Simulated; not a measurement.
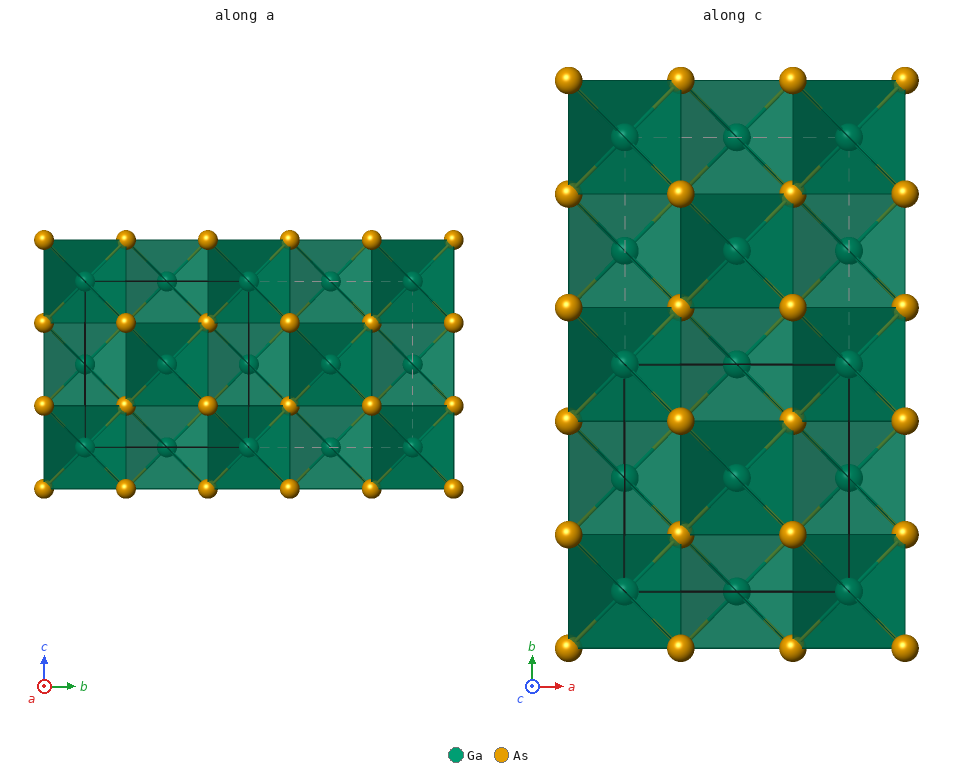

The crystal in a polyhedral representation, seen along the a axis and along the c axis. The conventional unit cell (solid box) is repeated to 1×2×1 cells. Some neighbours outside the box are added.

GaAs, space group F222 (No. 22), a = 5.58 Å, b = 5.65 Å, c = 5.72 Å, α = 90.00°, β = 90.00°, γ = 90.00°.

Run with an electronic-structure code, DFT r2SCAN, scalar-relativistic, plane waves, PAW and these settings: E_cut = 500 eV, k-points about 0.24 Å⁻¹ apart, Gaussian smearing of 0.05 eV, no spin polarisation.

### Is the electronic structure metallic or gapped?

A semiconductor at this level, with a gap of 0.94 eV on the k-mesh (the true edges may lie between mesh points, so the gap can be somewhat smaller).

### What pressure does the calculation give for this cell?

The computed pressure is 0.5 GPa (compressed: it would expand). The stress isn't hydrostatic: its largest component is 1.3 GPa in size.

The cell started as a structure as deposited in the Crystallography Open Database. The cell was then strained or its atoms displaced on purpose. It was the input of a calculation with the program.

The r2SCAN single point behind this (2 atoms in its input) took 35 s of wall time on one thread of Intel Xeon at 2.5 GHz (Skylake/Cascade Lake), with a peak memory of 0.53 GiB. Command: `dft run input.yaml --threads 1 --pin off --max-ram 2560MiB --backend cpu --events-out ev --progress --plain --runs-dir out`. The host was shared, and the program was a development build.
